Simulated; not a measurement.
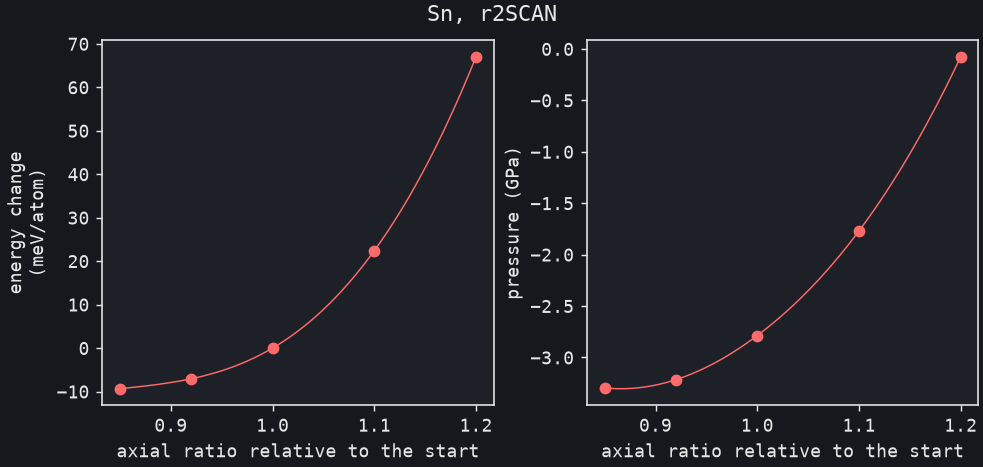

The figure shows the energy change and pressure against relative axial ratio for Sn, space group I4/mmm (No. 139).

Starting cell:
```
CELL_PARAMETERS angstrom
-1.59075 1.59075 2.91565
1.59075 -1.59075 2.91565
1.59075 1.59075 -2.91565
ATOMIC_POSITIONS crystal
Sn 0.00000 0.00000 0.00000
```

How it was computed, with an electronic-structure code: deformation of a crystal at fixed volume, lengths along the axis scaled against those across it, fractional coordinates fixed, by plane-wave density functional theory with PAW datasets, free energies less that of the undisturbed cell, pressure positive in compression; scalar-relativistic. Level: r2SCAN, no spin polarisation.

wave cutoff 500 eV; k mesh 24×24×24; occupations Gaussian; smearing width 0.15 eV; k shift (0, 0, 0) (mesh steps); start as given; path tetragonal; axis direction (0, 0, 1) (Cartesian unit vector).

Tabulate the plotted points.

```csv
axial ratio relative to the start,energy change (meV/atom),pressure (GPa)
0.85,-9.35,-3.296
0.92,-7.06,-3.216
1.00,0.00,-2.787
1.10,22.41,-1.770
1.20,67.02,-0.076
```

Note: reference crystal is not relaxed; the atomic fractions, and in a volume scan the shape, are frozen while scaling, which makes layered, chain and framework solids too stiff.

Time and hardware: 5 of the runs behind this (r2SCAN single point) needed 19 s to 1.8 min of wall time each (median 24 s), on one thread of AMD EPYC (Zen 3) or Intel Xeon 6975P-C (Granite Rapids). Launch command: `dft run input.yaml --threads 1 --pin off --max-ram 2560MiB --backend cpu --events-out ev --progress --plain --runs-dir out`. The hosts were shared with other jobs. The program was a development build.
